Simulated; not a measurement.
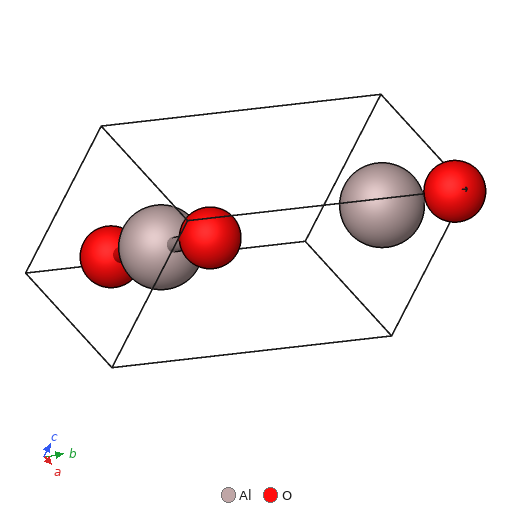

System: Al₂O₃, space group R3m (No. 160). The picture shows the cell.

The given structure:
```yaml
crystal:
  lattice:
    - [1.50084, 0.86651, 5.76671]
    - [-1.50084, 0.86651, 5.76671]
    - [0.00000, -1.73302, 5.76671]
  atoms:
    - { symbol: Al, position: [0.80706, 0.80706, 0.80706] }
    - { symbol: Al, position: [0.30674, 0.30674, 0.30674] }
    - { symbol: O, position: [0.97183, 0.97183, 0.97183] }
    - { symbol: O, position: [0.41788, 0.41788, 0.41788] }
    - { symbol: O, position: [0.19349, 0.19349, 0.19349] }
```

Computed with an electronic-structure code: all atoms of one element of a crystal moved along a line, all else fixed, by plane-wave density functional theory with PAW datasets, free energies less that of the undisturbed cell, pressure positive in compression; scalar-relativistic. Level: r2SCAN, no spin polarisation.

- wave cutoff: 500 eV
- k mesh: 12×12×12
- occupations: Gaussian
- smearing width: 0.05 eV
- k shift: (0, 0, 0) (mesh steps)
- start: as given
- moved element: Al
- direction: (1, 0, 0) (Cartesian unit vector)

The points at displacement −0.15, −0.05, 0.1 and 0.2 follow from computed ones by symmetry.

What does the calculation give for the energy change, force along the direction (sum over moved atoms), pressure and gap on the k mesh against displacement? The displacement takes the values −0.200, −0.150, −0.100, −0.050, 0.000, 0.050, 0.100, 0.125, 0.150, 0.175, 0.200 Å.

The energy rises on both sides of the starting structure, which is therefore the lowest of these points. The energy change is 0.7574 eV/cell at displacement −0.200 Å and 0.7574 eV/cell at 0.200 Å; the lowest computed point is at displacement 0.000 Å (0.0000 eV/cell). The force along the direction (sum over moved atoms) falls from 8.0 eV/Å at displacement −0.200 Å to −8.0 eV/Å at 0.200 Å, and changes sign near 0.000 Å. The pressure goes from 8.210 GPa at displacement −0.200 Å to 8.210 GPa at 0.200 Å, not monotonically, with a low of 0.681 GPa at 0.000 Å.

```csv
displacement (Å),energy change (eV/cell),force along the direction (sum over moved atoms) (eV/Å),pressure (GPa),gap on the k mesh (eV)
-0.200,0.7574,8.0,8.210,5.042
-0.150,0.4165,5.7,4.865,5.060
-0.100,0.1821,3.7,2.524,5.074
-0.050,0.0451,1.8,1.139,5.083
0.000,0.0000,0.0,0.681,5.086
0.050,0.0451,-1.8,1.139,5.083
0.100,0.1821,-3.7,2.524,5.074
0.125,0.2866,-4.7,3.572,5.068
0.150,0.4165,-5.7,4.865,5.060
0.175,0.5729,-6.8,6.408,5.052
0.200,0.7574,-8.0,8.210,5.042
```

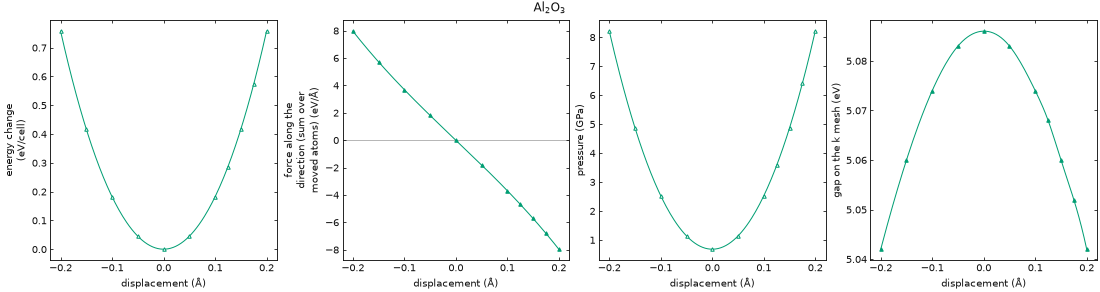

Limits of the calculation: reference crystal is not relaxed.

Run times: 7 of the runs behind this (r2SCAN single point; inputs of 5 atoms) took 32 to 57 s of wall time each (median 56 s), on one thread of Arm Neoverse V2 or Intel Xeon 6975P-C (Granite Rapids). Launch command: `dft run input.yaml --threads 1 --pin off --max-ram 2560MiB --backend cpu --events-out ev --progress --plain --runs-dir out`. The hosts were shared with other jobs. The program was a development build.
